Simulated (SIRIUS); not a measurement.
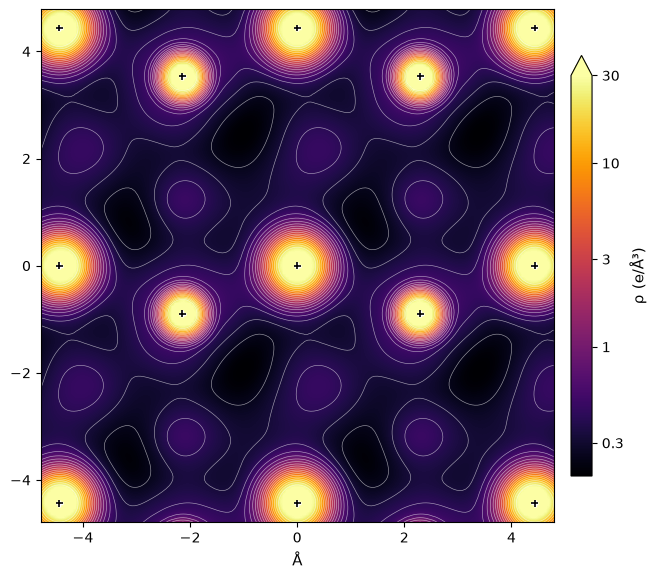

The electron density on a plane through atoms (crosses mark nuclei in the plane).

The calculation used Kohn-Sham DFT of a periodic cell, PBE, all-electron FP-LAPW in SIRIUS 7.12.0.

Candidates:
A. MgO, a = 3.31 Å, b = 3.31 Å, c = 4.98 Å, α = 90.00°, β = 90.00°, γ = 120.00°. Space group P6₃mc; a cell that goes back to a database of computed crystals (as listed there, or changed since), not necessarily the ambient phase.
B. CoSi, a = 4.44 Å, b = 4.44 Å, c = 4.44 Å, α = 90.00°, β = 90.00°, γ = 90.00°. Space group P2₁3; spin-polarised.
C. GaN, a = 3.18 Å, b = 3.18 Å, c = 5.17 Å, α = 90.00°, β = 90.00°, γ = 120.00°. Space group P6₃mc.

### Which candidate gave the map?

Candidate B: CoSi on the (010) plane of the conventional cell, which holds Co and Si. Co–Si (2.33 Å): ρ is about 0.48 e/Å³ halfway. Co–Si (2.47 Å): the density is about 0.39 e/Å³ at the midpoint.

Run times: 3 timed runs behind this (PBE single point; inputs of 4 to 8 atoms) took 4 to 13 min of wall time each, on 1 to 2 threads of Arm Neoverse V2 or Intel Xeon Platinum 8488C (Sapphire Rapids). The hosts were shared with other jobs.
